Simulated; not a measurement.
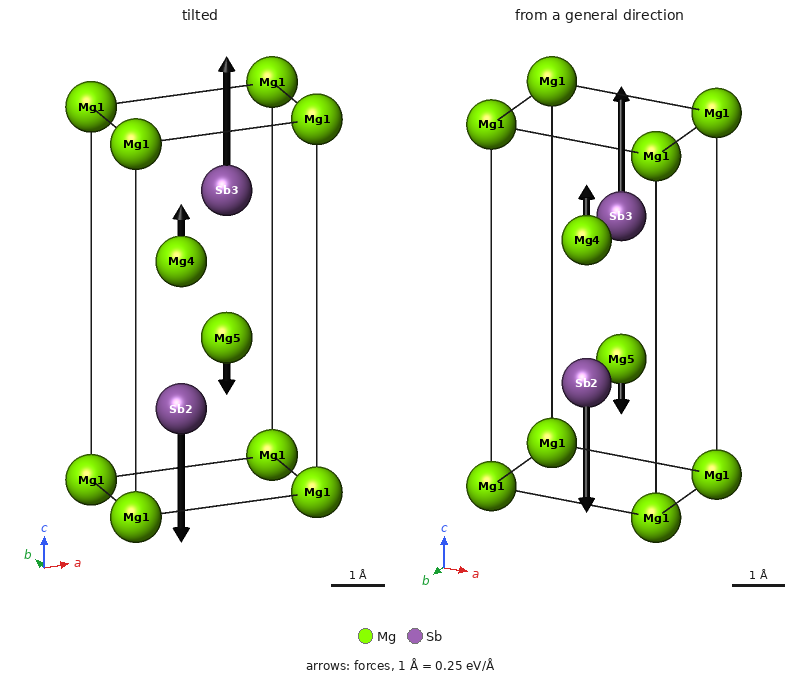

We look at a spheres-only model of the crystal slightly off an axis and from a general direction. The outline marks the simulation cell. The arrows are the computed forces on the atoms.

System: Mg$_{3}$Sb$_{2}$. The numbers come from an electronic-structure code, DFT, PAW plane waves, PBE, using a cutoff energy of 420 eV, a 9×9×5 k-point grid, Fermi-Dirac smearing of 0.1 eV, no spin polarisation.

Would an optimiser stop at this geometry?

No. The atoms still feel forces of up to about 0.53 eV/Å, far above a usual threshold of 0.01 to 0.03 eV/Å.

Where does the largest force act?

Sb2 and Sb3, about 0.53 eV/Å.

About the cell: it is a structure as deposited in the Crystallography Open Database, scaled to 99.1 % of the listed volume, and it is unrelaxed. It was the input of a calculation with the program.

Run time: the run behind this (5 atoms in its input) took 48 s (wall time) on one thread (processor not recorded). The program was a development build.
